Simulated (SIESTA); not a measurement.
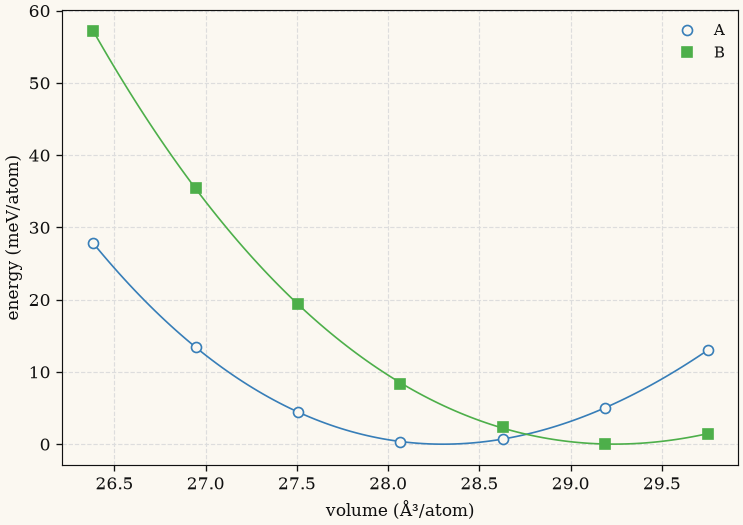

The figure compares two calculations of the energy against volume, each curve from its own zero. The first is for HgSe, space group F-43m (No. 216).

The cell holds 2 atoms.

How it was computed, with SIESTA 5.4.2: DFT in numerical atomic orbitals with pseudopotentials, no spin polarisation; energies at scaled volumes of the given cell, shape and fractions fixed, counted from the fit's minimum, third-order Birch-Murnaghan fit. Level: LDA.

```
         setting                                                                     value
          k mesh                                                                     8×8×8
     occupations                                                               Fermi–Dirac
  smearing width                                                                   0.05 eV
      potentials  PseudoDojo 0.4 standard, converted to PSML, two zetas on semicore shells
program settings                                             basis DZP, mesh cutoff 800 Ry
```

In the second, the level changes from LDA to PBEsol.

Question: Which of A and B is the second calculation, and what did the change do?

Answer: B. The equilibrium volume rises from 28.30 to 29.24 Å³/atom (+3.3 %) and the bulk modulus falls from 61.0 to 53.4 GPa (−12 %).

For both, limits of the calculation: mulliken charges of long orbitals; short basis over semicore shells; spin-orbit coupling left out, heavy elements; valence orbitals made in semicore potential.

V0 and the bulk modulus come from third-order Birch–Murnaghan fits.

Wall time of the runs with 2 atoms in the input: LDA single point (7 runs), 19 to 20 s each; PBEsol single point (7 runs), 21 to 25 s each; LDA equation of state, 2.2 min; PBEsol equation of state, 2.6 min. They ran on one thread of Intel Xeon 6975P-C (Granite Rapids). The times give a sense of scale, and aren't a controlled comparison. The hosts were shared, so the times are rough.
